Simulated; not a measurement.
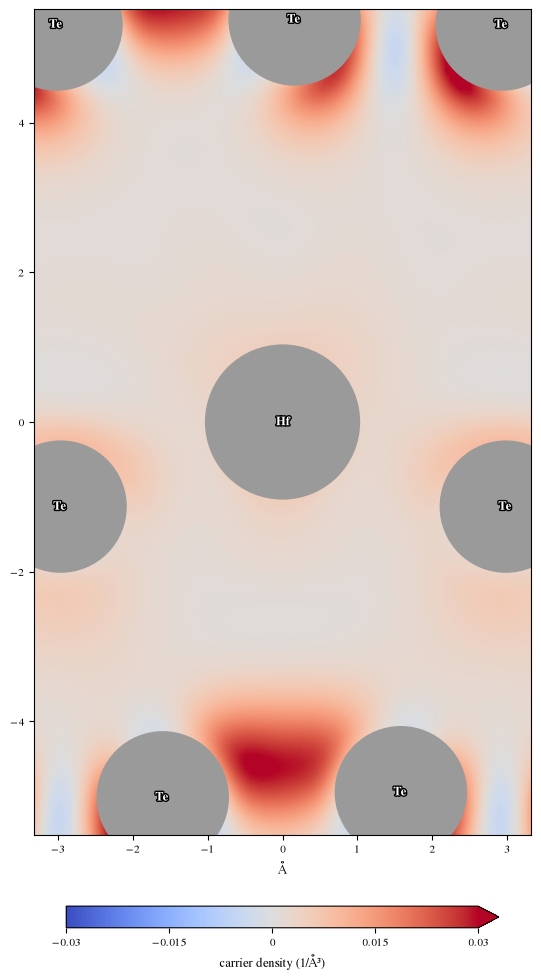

*HfTe$_{3}$. Where the extra electron sits when 0.1 electron is added to the 8-atom cell of the calculation (uniform compensating background, atoms fixed); the change of density for each carrier, counted positive where the carrier is: a map on the (010) plane of the conventional cell, with grey discs over the atomic cores. Cores are masked to 1.0 Å (Hf) and 0.9 Å (Te).*

Space group P2_1/m; not relaxed (largest force 0.5 eV/Å). The cell comes from a database of computed structures, not from a measurement.

Level of theory: DFT PBE, scalar-relativistic, plane waves, PAW.

Core electrons are frozen (PAW), so the fields are smoothed inside the atomic spheres.

Describe the change of density.

Answer. Summed over atomic cells sized by the Bader volumes, the added electron divides as Te about 90 % and Hf about 10 %; these cells fill 15 % (Hf) and 85 % (Te) of the volume.
- Over the whole cell, outside the cores, it is densest at the edge of the masked core of Te.
- The counter-flow of charge adds up to under 0.1 e for each carrier.
- These are shares of the net change, screening included; the states that take the carrier can be more concentrated.

Run times: 32 s (electron) and 35 s (base cell), on 2 threads of AMD EPYC 9R45 96-Core Processor (Zen 5) (shared host).
